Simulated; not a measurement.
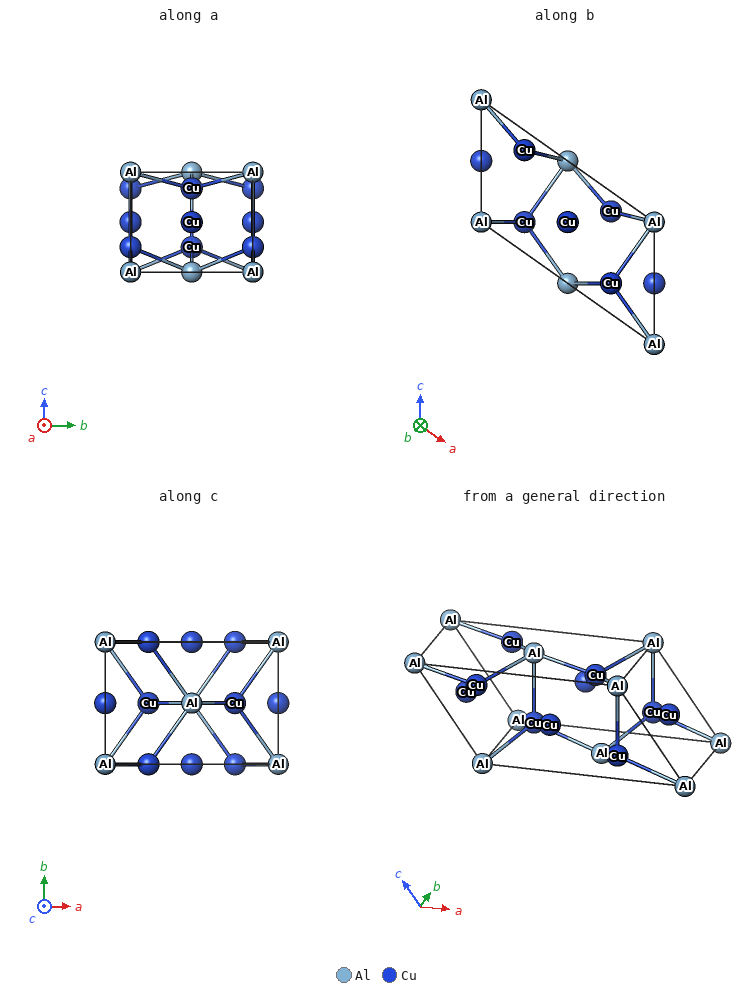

View along the a axis, along the b axis, along the c axis and from a general direction, drawn as a ball-and-stick model. The conventional unit cell is drawn as a box.

Cell constants: a = 7.08 Å, b = 4.09 Å, c = 4.09 Å, α = 90.00°, β = 125.26°, γ = 90.00°.

Connected in the drawing: Al–Cu up to 2.54 Å, Cu–Cu up to 2.49 Å (cut-off distances).

> Read off the composition.

AlCu$_{3}$. The cell holds 2 Al, 6 Cu, counting shared atoms by their share.

> Give the crystal system and centring.

Base-centred monoclinic.

> Space group?

Cm (No. 8).

Provenance: a structure listed in the Materials Project. The cell was then strained or its atoms displaced on purpose. A calculation with the program used it as input.

At this level of theory the cell isn't at rest (compressed, at 5 GPa and force components up to 2.0 eV/Å), so its distances can differ from those at equilibrium, the more so the softer the solid.

Cost: the r2SCAN single point behind this (4 atoms in its input) took 2.6 min of wall time on one thread (processor not recorded). The program was a development build.
